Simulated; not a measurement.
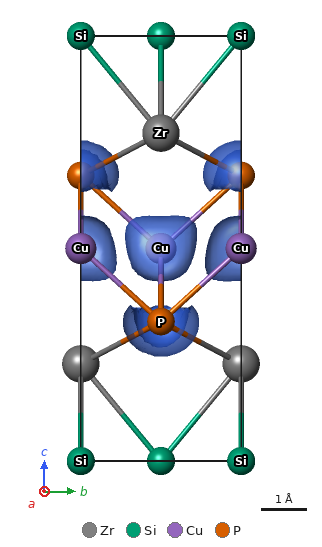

*ZrCuSiP. Density of the Kohn–Sham states from −8.7 to −4.3 eV about the Fermi level (the middle third of the occupied valence band), scaled to one electron a cell: blue surface at 0.015 1/Å³, in the conventional cell seen along the a axis.*

Space group P4/nmm. The cell comes from a database of computed structures, not from a measurement.

Theory: DFT PBE, scalar-relativistic, plane waves, PAW.

In a PAW calculation such maps are meaningful between the atoms, not at the nuclei.

Question: Which atoms and orbitals make up these states?

Answer: Löwdin projections on the PAW files' atomic orbitals give Cu 3d (35 %), P 3p (30 %) and Zr 4d (10 %).
In space (atomic cells sized by Bader volumes) the density divides as Cu about 40 %, P about 30 %, Si about 20 % and Zr about 10 %.

The run took 24 s on 2 threads of Intel(R) Xeon(R) Processor @ 2.50GHz (Skylake/Cascade Lake), with other jobs on the host, peak memory 0.61 GiB.
